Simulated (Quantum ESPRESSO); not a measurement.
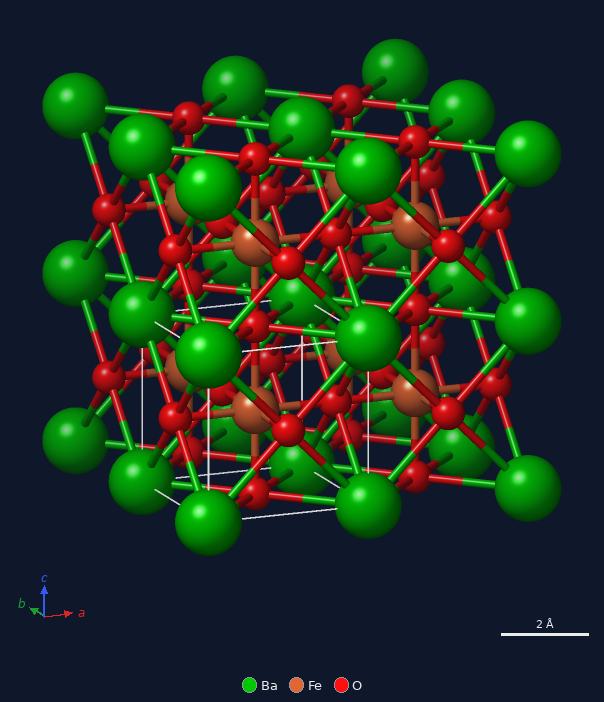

The structure as given in the input (ball-and-stick view of the cell of the calculation, repeated 2 × 2 × 2, seen slightly off an axis). An atom can appear more than once, as a periodic image.

## Relaxation of cell and atoms of BaFeO3 (part 1 of 2)

- system: BaFeO3 (Pm-3m, 5 atoms in the cell)
- method: Kohn-Sham DFT of a periodic cell, PBEsol, GBRV 1.5 PBEsol, spin-polarised (Quantum ESPRESSO 7.5)

The structure derives from an entry of the Crystallography Open Database.

## Log
```
This program is part of the open-source Quantum ESPRESSO suite
     for quantum simulation of materials; please cite
         "P. Giannozzi et al., J. Phys.:Condens. Matter 21 395502 (2009);
         "P. Giannozzi et al., J. Phys.:Condens. Matter 29 465901 (2017);
         "P. Giannozzi et al., J. Chem. Phys. 152 154105 (2020);
          URL
     in publications or presentations arising from this work. More details at

     Message from routine setup:
     using ibrav=0 with symmetry is DISCOURAGED, use correct ibrav instead

     K-points division:     npool     =       2
     Subspace diagonalization in iterative solution of the eigenvalue problem:
     a serial algorithm will be used

     G-vector sticks info
     --------------------
     sticks:   dense  smooth     PW     G-vecs:    dense   smooth      PW
     Sum        2361    1185    341                86407    30551    4697

     Using Slab Decomposition

     bravais-lattice index     =            0
     lattice parameter (alat)  =       7.5967  a.u.
     unit-cell volume          =     438.4043 (a.u.)^3
     number of atoms/cell      =            5
     number of atomic types    =            3
     number of electrons       =        44.00
     number of Kohn-Sham states=           34
     kinetic-energy cutoff     =      64.0000  Ry
     charge density cutoff     =     515.0000  Ry
     scf convergence threshold =      1.0E-09
     mixing beta               =       0.3000
     number of iterations used =            8  plain     mixing
     energy convergence thresh.=      1.0E-05
     force convergence thresh. =      4.0E-04
     press convergence thresh. =      3.0E-01
     Exchange-correlation= SLA  PW   PSX  PSC
                           (   1   4  10   8   0   0   0)
     nstep                     =           40

     celldm(1)=   7.596699  celldm(2)=   0.000000  celldm(3)=   0.000000
     celldm(4)=   0.000000  celldm(5)=   0.000000  celldm(6)=   0.000000

     crystal axes: (cart. coord. in units of alat)
               a(1) = (   1.000000   0.000000   0.000000 )
               a(2) = (   0.000000   1.000000   0.000000 )
               a(3) = (   0.000000   0.000000   1.000000 )

     reciprocal axes: (cart. coord. in units 2 pi/alat)
               b(1) = (  1.000000  0.000000  0.000000 )
               b(2) = (  0.000000  1.000000  0.000000 )
               b(3) = (  0.000000  0.000000  1.000000 )

     PseudoPot. # 1 for Ba read from file:
     ba_pbesol_v1.uspp.F.UPF
     Pseudo is Ultrasoft + core correction, Zval = 10.0
     Generated by new atomic code, or converted to UPF format
     Using radial grid of  907 points,  7 beta functions with:
                l(1) =   0
                l(2) =   0
                l(3) =   1
                l(4) =   1
                l(5) =   2
                l(6) =   2
                l(7) =   3
     Q(r) pseudized with  6 coefficients,  rinner =    1.700   1.700   1.700
                                                       1.700   1.700   1.700
                                                       1.700

     PseudoPot. # 2 for Fe read from file:
     fe_pbesol_v1.5.uspp.F.UPF
     Pseudo is Ultrasoft + core correction, Zval = 16.0
     Generated by new atomic code, or converted to UPF format
     Using radial grid of  861 points,  6 beta functions with:
                l(1) =   0
                l(2) =   0
                l(3) =   1
                l(4) =   1
                l(5) =   2
                l(6) =   2
     Q(r) pseudized with  8 coefficients,  rinner =    1.000   1.000   1.000
                                                       1.000   1.000

     PseudoPot. # 3 for O  read from file:
     o_pbesol_v1.2.uspp.F.UPF
     Pseudo is Ultrasoft + core correction, Zval =  6.0
     Generated by new atomic code, or converted to UPF format
     Using radial grid of  737 points,  5 beta functions with:
                l(1) =   0
                l(2) =   0
                l(3) =   1
                l(4) =   1
                l(5) =   2
     Q(r) pseudized with  8 coefficients,  rinner =    0.900   0.900   0.900
                                                       0.900   0.900

     atomic species   valence    mass     pseudopotential
     Ba               10.00   137.32700     Ba( 1.00)
     Fe               16.00    55.84500     Fe( 1.00)
     O                 6.00    15.99900     O ( 1.00)

     Starting magnetic structure
     atomic species   magnetization
     Ba              0.000
     Fe              0.188
     O               0.000

     48 Sym. Ops., with inversion, found

   Cartesian axes

     site n.     atom                  positions (alat units)
         1        Ba     tau(   1) = (   0.0000000   0.0000000   0.0000000  )
         2        Fe     tau(   2) = (   0.5000000   0.5000000   0.5000000  )
         3        O      tau(   3) = (   0.5000000   0.0000000   0.5000000  )
         4        O      tau(   4) = (   0.0000000   0.5000000   0.5000000  )
         5        O      tau(   5) = (   0.5000000   0.5000000   0.0000000  )

     number of k points=    10  Fermi-Dirac smearing, width (Ry)=  0.0037
                       cart. coord. in units 2pi/alat
        k(    1) = (   0.0000000   0.0000000   0.0000000), wk =   0.0080000
        k(    2) = (   0.0000000   0.0000000   0.2000000), wk =   0.0480000
        k(    3) = (   0.0000000   0.0000000   0.4000000), wk =   0.0480000
        k(    4) = (   0.0000000   0.2000000   0.2000000), wk =   0.0960000
        k(    5) = (   0.0000000   0.2000000   0.4000000), wk =   0.1920000
        k(    6) = (   0.0000000   0.4000000   0.4000000), wk =   0.0960000
        k(    7) = (   0.2000000   0.2000000   0.2000000), wk =   0.0640000
        k(    8) = (   0.2000000   0.2000000   0.4000000), wk =   0.1920000
        k(    9) = (   0.2000000   0.4000000   0.4000000), wk =   0.1920000
        k(   10) = (   0.4000000   0.4000000   0.4000000), wk =   0.0640000

     Dense  grid:    86407 G-vectors     FFT dimensions: (  60,  60,  60)

     Smooth grid:    30551 G-vectors     FFT dimensions: (  40,  40,  40)

     Check: negative core charge=   -0.000005
     Generating pointlists ...
     new r_m :   0.2917 (alat units)  2.2158 (a.u.) for type    1
     new r_m :   0.2063 (alat units)  1.5668 (a.u.) for type    2
     new r_m :   0.2063 (alat units)  1.5668 (a.u.) for type    3

     Initial potential from superposition of free atoms

     starting charge      42.9862, renormalised to      44.0000

     negative rho (up, down):  4.925E-02 4.926E-02
     Starting wfcs are   38 randomized atomic wfcs

     Self-consistent Calculation

     iteration #  1     ecut=    64.00 Ry     beta= 0.30
     Davidson diagonalization with overlap
     ethr =  1.00E-02,  avg # of iterations =  5.4

     negative rho (up, down):  4.756E-02 4.758E-02

     total energy              =    -416.97820318 Ry
     estimated scf accuracy    <       1.13766240 Ry

     total magnetization       =     3.89 Bohr mag/cell
     absolute magnetization    =     3.93 Bohr mag/cell

     iteration #  2     ecut=    64.00 Ry     beta= 0.30
     Davidson diagonalization with overlap
     ethr =  2.59E-03,  avg # of iterations =  2.0

     negative rho (up, down):  4.723E-02 4.722E-02

     total energy              =    -416.65028805 Ry
     estimated scf accuracy    <       7.93848826 Ry

     total magnetization       =     1.35 Bohr mag/cell
     absolute magnetization    =     1.39 Bohr mag/cell

     iteration #  3     ecut=    64.00 Ry     beta= 0.30
     Davidson diagonalization with overlap
     ethr =  2.59E-03,  avg # of iterations =  1.9

     negative rho (up, down):  4.602E-02 4.601E-02

     total energy              =    -417.32547154 Ry
     estimated scf accuracy    <       0.26822238 Ry

     total magnetization       =     3.75 Bohr mag/cell
     absolute magnetization    =     3.81 Bohr mag/cell

     iteration #  4     ecut=    64.00 Ry     beta= 0.30
     Davidson diagonalization with overlap
     ethr =  6.10E-04,  avg # of iterations =  2.1

     negative rho (up, down):  4.452E-02 4.452E-02

     total energy              =    -417.32801666 Ry
     estimated scf accuracy    <       0.05304185 Ry

     total magnetization       =     3.73 Bohr mag/cell
     absolute magnetization    =     3.79 Bohr mag/cell

     iteration #  5     ecut=    64.00 Ry     beta= 0.30
     Davidson diagonalization with overlap
     ethr =  1.21E-04,  avg # of iterations =  3.3

     negative rho (up, down):  4.430E-02 4.427E-02

     total energy              =    -417.33403782 Ry
     estimated scf accuracy    <       0.00691115 Ry

     total magnetization       =     3.74 Bohr mag/cell
     absolute magnetization    =     3.80 Bohr mag/cell

     iteration #  6     ecut=    64.00 Ry     beta= 0.30
     Davidson diagonalization with overlap
     ethr =  1.57E-05,  avg # of iterations =  5.4

     negative rho (up, down):  4.423E-02 4.418E-02

     total energy              =    -417.33566498 Ry
     estimated scf accuracy    <       0.00933497 Ry

     total magnetization       =     3.76 Bohr mag/cell
     absolute magnetization    =     3.85 Bohr mag/cell

     iteration #  7     ecut=    64.00 Ry     beta= 0.30
     Davidson diagonalization with overlap
     ethr =  1.57E-05,  avg # of iterations =  1.0

     negative rho (up, down):  4.420E-02 4.413E-02

     total energy              =    -417.33595493 Ry
     estimated scf accuracy    <       0.00107535 Ry

     total magnetization       =     3.76 Bohr mag/cell
     absolute magnetization    =     3.85 Bohr mag/cell

     iteration #  8     ecut=    64.00 Ry     beta= 0.30
     Davidson diagonalization with overlap
     ethr =  2.44E-06,  avg # of iterations =  3.4

     negative rho (up, down):  4.419E-02 4.409E-02

     total energy              =    -417.33601121 Ry
     estimated scf accuracy    <       0.00009255 Ry

     total magnetization       =     3.76 Bohr mag/cell
     absolute magnetization    =     3.85 Bohr mag/cell

     iteration #  9     ecut=    64.00 Ry     beta= 0.30
     Davidson diagonalization with overlap
     ethr =  2.10E-07,  avg # of iterations =  1.5

     negative rho (up, down):  4.419E-02 4.409E-02

     total energy              =    -417.33601888 Ry
     estimated scf accuracy    <       0.00000683 Ry

     total magnetization       =     3.76 Bohr mag/cell
     absolute magnetization    =     3.85 Bohr mag/cell

     iteration # 10     ecut=    64.00 Ry     beta= 0.30
     Davidson diagonalization with overlap
     ethr =  1.55E-08,  avg # of iterations =  1.4

     negative rho (up, down):  4.420E-02 4.409E-02

     total energy              =    -417.33601879 Ry
     estimated scf accuracy    <       0.00000418 Ry

     total magnetization       =     3.76 Bohr mag/cell
     absolute magnetization    =     3.85 Bohr mag/cell

[... 56 further cycles ...]
     iteration #  7     ecut=    64.00 Ry     beta= 0.30
     Davidson diagonalization with overlap
     ethr =  2.60E-06,  avg # of iterations =  4.5

     negative rho (up, down):  4.273E-02 4.256E-02

     total energy              =    -417.32705529 Ry
     estimated scf accuracy    <       0.00011448 Ry

     total magnetization       =     3.09 Bohr mag/cell
     absolute magnetization    =     3.20 Bohr mag/cell

     iteration #  8     ecut=    64.00 Ry     beta= 0.30
     Davidson diagonalization with overlap
     ethr =  2.60E-07,  avg # of iterations =  1.4

     negative rho (up, down):  4.271E-02 4.252E-02

     total energy              =    -417.32706185 Ry
     estimated scf accuracy    <       0.00001898 Ry

     total magnetization       =     3.09 Bohr mag/cell
     absolute magnetization    =     3.20 Bohr mag/cell

     iteration #  9     ecut=    64.00 Ry     beta= 0.30
     Davidson diagonalization with overlap
     ethr =  4.31E-08,  avg # of iterations =  1.4

     negative rho (up, down):  4.272E-02 4.253E-02

     total energy              =    -417.32706284 Ry
     estimated scf accuracy    <       0.00000461 Ry

     total magnetization       =     3.09 Bohr mag/cell
     absolute magnetization    =     3.20 Bohr mag/cell

     iteration # 10     ecut=    64.00 Ry     beta= 0.30
     Davidson diagonalization with overlap
     ethr =  1.05E-08,  avg # of iterations =  1.0

     negative rho (up, down):  4.272E-02 4.253E-02

     total energy              =    -417.32706289 Ry
     estimated scf accuracy    <       0.00000132 Ry

     total magnetization       =     3.09 Bohr mag/cell
     absolute magnetization    =     3.20 Bohr mag/cell

     iteration # 11     ecut=    64.00 Ry     beta= 0.30
     Davidson diagonalization with overlap
     ethr =  3.01E-09,  avg # of iterations =  1.1

     negative rho (up, down):  4.272E-02 4.253E-02

     total energy              =    -417.32706297 Ry
     estimated scf accuracy    <       0.00000013 Ry

     total magnetization       =     3.09 Bohr mag/cell
     absolute magnetization    =     3.20 Bohr mag/cell

     iteration # 12     ecut=    64.00 Ry     beta= 0.30
     Davidson diagonalization with overlap
     ethr =  3.03E-10,  avg # of iterations =  1.5

     negative rho (up, down):  4.272E-02 4.253E-02

     total energy              =    -417.32706300 Ry
     estimated scf accuracy    <          2.7E-09 Ry

     total magnetization       =     3.09 Bohr mag/cell
     absolute magnetization    =     3.20 Bohr mag/cell

     iteration # 13     ecut=    64.00 Ry     beta= 0.30
     Davidson diagonalization with overlap
     ethr =  6.12E-12,  avg # of iterations =  1.9

     negative rho (up, down):  4.272E-02 4.253E-02

     total energy              =    -417.32706301 Ry
     estimated scf accuracy    <          3.9E-10 Ry

     total magnetization       =     3.09 Bohr mag/cell
     absolute magnetization    =     3.20 Bohr mag/cell

     iteration # 14     ecut=    64.00 Ry     beta= 0.30
     Davidson diagonalization with overlap
     ethr =  8.85E-13,  avg # of iterations =  2.0

     negative rho (up, down):  4.272E-02 4.253E-02

     total energy              =    -417.32706301 Ry
     estimated scf accuracy    <          3.0E-11 Ry

     total magnetization       =     3.09 Bohr mag/cell
     absolute magnetization    =     3.20 Bohr mag/cell

     iteration # 15     ecut=    64.00 Ry     beta= 0.30
     Davidson diagonalization with overlap
     ethr =  1.00E-13,  avg # of iterations =  1.7

     negative rho (up, down):  4.272E-02 4.253E-02

     total energy              =    -417.32706301 Ry
     estimated scf accuracy    <          1.7E-11 Ry

     total magnetization       =     3.09 Bohr mag/cell
     absolute magnetization    =     3.20 Bohr mag/cell

     iteration # 16     ecut=    64.00 Ry     beta= 0.30
     Davidson diagonalization with overlap
     ethr =  1.00E-13,  avg # of iterations =  1.6

     negative rho (up, down):  4.272E-02 4.253E-02

     Magnetic moment per site  (integrated on atomic sphere of radius R)
     atom   1 (R=0.272)  charge=  6.4517  magn=  0.0252
     atom   2 (R=0.192)  charge= 12.7758  magn=  2.3484
     atom   3 (R=0.192)  charge=  5.1811  magn=  0.1379
     atom   4 (R=0.192)  charge=  5.1811  magn=  0.1379
     atom   5 (R=0.192)  charge=  5.1811  magn=  0.1379

     End of self-consistent calculation
```

Cost: the PBEsol cell relaxation behind this (5 atoms in its input) took 4.1 min (wall time) on 2 MPI ranks of Arm Neoverse V2. Command: `OMP_NUM_THREADS=1 mpirun -n 2 pw.x -nk 2 -in pw.in > pw.out`. The host was shared with other jobs, which can slow a run.
